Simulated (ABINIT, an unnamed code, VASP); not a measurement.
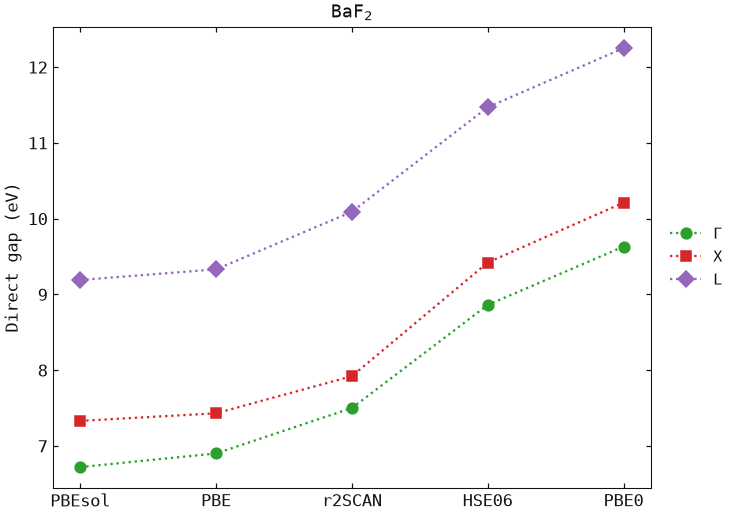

Direct gap at each named k point, by several methods on one cell of fluorite-type BaF2, space group Fm-3m, 3 atoms in the primitive cell; cubic a = 6.200 Å. All runs are without spin-orbit coupling and carry no moments. The smallest gap is indirect or lies off these points.

| method | program | Γ (eV) | X (eV) | L (eV) |
| --- | --- | --- | --- | --- |
| PBEsol | ABINIT | 6.72 | 7.33 | 9.19 |
| PBE | ABINIT | 6.90 | 7.43 | 9.33 |
| r2SCAN | ABINIT | 7.50 | 7.92 | 10.09 |
| HSE06 | unnamed code | 8.86 | 9.42 | 11.47 |
| PBE0 | unnamed code | 9.63 | 10.21 | 12.25 |

Q: Estimate the G0W0@PBE values. It was run as: PBE, VASP PAW PBE potentials, release 64 (Ba_sv_GW, F_GW), 4×4×4 k mesh, 500 eV cutoff, Gaussian smearing of 0.01 eV (VASP 6.6.1), G0W0 with cutoff of the response function 120 eV, frequency points 48, empty bands 263 and GW iterations 1.

A: It starts from PBE, whose row gives 6.90 eV at Γ in another program. G0W0@PBE gives 9.60 eV at Γ, 10.50 eV at X and 12.72 eV at L, which is +2.70 eV from PBE at Γ.

Q: How do the methods rank at Γ?

A: From low to high: PBEsol 6.72, PBE 6.90, r2SCAN 7.50, HSE06 8.86, G0W0@PBE 9.60, PBE0 9.63 eV. Too close to rank are G0W0@PBE against PBE0 (different programs, potentials and cutoffs).

Settings. PBEsol: JTH PAW PBE v2.0, 10×10×10 k mesh, 626 eV cutoff, Fermi-Dirac smearing of 0.05 eV (ABINIT). PBE: PseudoDojo NC SR PBE v0.4.1 standard, 8×8×8 k mesh, 1143 eV cutoff, Fermi-Dirac smearing of 0.05 eV (ABINIT 10.8.3 (patched build)). r2SCAN: unnamed-code PAW PBE default generated set, frozen core, 6×6×6 k mesh, 517 eV cutoff, Fermi-Dirac smearing of 0.05 eV (ABINIT). HSE06: unnamed-code PAW, 4×4×4 k mesh, 420 eV cutoff, Fermi-Dirac smearing of 0.05 eV (unnamed code). PBE0: unnamed-code PAW, 4×4×4 k mesh, 420 eV cutoff, Fermi-Dirac smearing of 0.05 eV (unnamed code).

These are six of the 26 methods that were run on this cell. Runs that lie over 0.07 eV from the median of the programs for their method weren't drawn. The runs come from different programs and meshes, which adds differences of its own. Spin-orbit coupling is left out, which matters for Ba. PBEsol, r2SCAN, HSE06 and PBE0: the PAW data sets were made with another functional. LDA, GGA and most meta-GGA functionals understate gaps. HSE06 and PBE0: the k mesh is coarse, so the values aren't converged, least of all with exact exchange. PBE: this release of the barium file is off. G0W0@PBE: the k mesh is coarse, so the values aren't converged. G0W0@PBE: bands, screening cutoff and mesh are small and nothing is extrapolated, so the quasiparticle values aren't converged. Over all k points computed the smallest gap is 6.64 eV in PBEsol (mesh alone), 6.81 eV in PBE, 7.40 eV in r2SCAN, 8.75 eV in HSE06, 9.48 eV in G0W0@PBE (mesh alone) and 9.52 eV in PBE0. The GW values are at finite bands, cutoffs and mesh, short of the basis limit.

Wall times with 3 atoms in the input: HSE06 band structure in the unnamed code, 89 s on 2 threads; PBE0 band structure in the unnamed code, 2 min on 2 threads. They ran on various Arm Neoverse and Intel Xeon processors. The times give a sense of scale, and aren't a controlled comparison. The hosts were shared with other jobs. The unnamed code was a development build.
